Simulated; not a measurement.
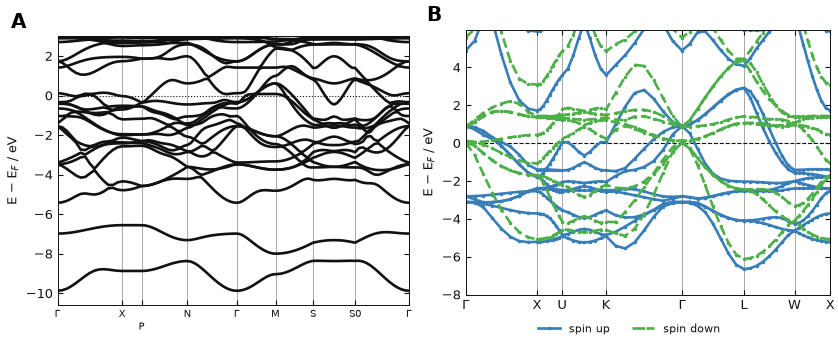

Two computed band structures (energies from the Fermi level, put mid-gap where there is a gap).

> Match each plot to its system.
1. MnAs, space group Fm-3m, 2 atoms in the cell; PBE, the program
2. LaSi2Ru2, space group I4/mmm, 5 atoms in the cell; PBE, the program

A is 2 (LaSi2Ru2: metal, path Γ–X–P–N–Γ–M–S–S0–Γ); B is 1 (MnAs: metal, path Γ–X–U–K–Γ–L–W–X).

Cost: of two timed runs behind this, the shorter needed 39 s of wall time and the longer 4.6 min, on 1 to 2 threads of Intel Xeon Platinum 8259CL (Skylake/Cascade Lake), where recorded. Some shared hosts; development build.
